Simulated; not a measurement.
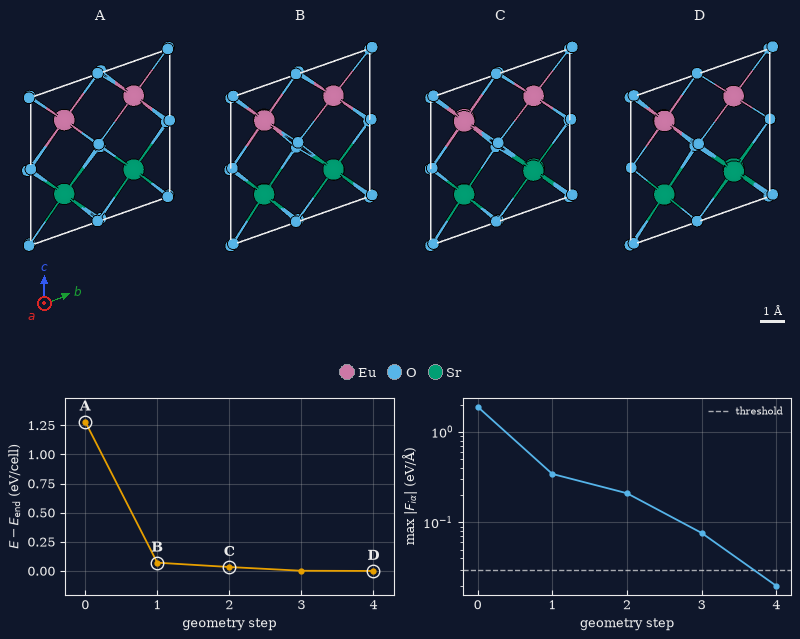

Frames of a relaxation of a defect cell of composition Sr₄Eu₃O₈, marked on the history of the run. A ball-and-stick model of the cell of the calculation, reduced to other axes (origin shifted), seen along the a axis. Lengths and directions refer to the drawn axes.

Atoms near the defect were shaken at random by about 0.05 Å in each direction, so part of the fall in energy undoes that.

Level of theory: DFT r2SCAN, scalar-relativistic, plane waves, PAW. Set-up: plane-wave cutoff 500 eV; k-point mesh 4 × 4 × 4; occupations gaussian; smearing width 0.05 eV; collinear spin; atoms relaxed in a fixed cell; force threshold 0.03 eV/Å; at most 40 steps.

**Describe the path.**

The atom that moves furthest is an O atom (0.25 Å roughly along [0 −2 1]). Largest moves by element: O 0.25 Å, Sr 0.10 Å, Eu 0.04 Å. The cell stays as it was. Near-neighbour distances that change, for instance: O–Sr 2.449 → 2.723 Å, O–Sr 2.449 → 2.701 Å, O–Sr 2.494 → 2.719 Å, O–Sr 2.655 → 2.440 Å. Bond angles that change, for instance: O–Sr–O 87.2° → 97.2°, O–Sr–O 94.6° → 84.9°, O–Eu–O 92.6° → 83.5°. Over 4 geometry steps the energy falls by 1.281 eV per cell of the calculation. The largest force component goes from 1.9 to 0.02 eV/Å. The run may lie on a higher electronic state than the lowest, so the end point isn't shown to be the ground-state structure. From step 0 to 1: an O atom moves most (0.20 Å), energy −1.211 eV per cell of the calculation. From step 1 to 2: a Sr atom moves most (0.06 Å), energy −37.2 meV per cell of the calculation. From step 2 to 4: an O atom moves most (0.08 Å), energy −33.7 meV per cell of the calculation.

Limits of the set-up: the periodic images lie only 7.2 Å apart, so the values are limited by the cell's size; 4f states are treated without a Hubbard U.

Cost: the r2SCAN relaxation behind this (15 atoms in its input) took 13 min of wall time on 8 threads of Intel Xeon 6975P-C (Granite Rapids), with a peak memory of 5.8 GiB. Launch command: `dft run input.yaml --threads 8 --pin off --max-ram 14336MiB --backend cpu --events-out ev --progress --plain --runs-dir out`. The host was shared, so the time is rough. The program was a development build.
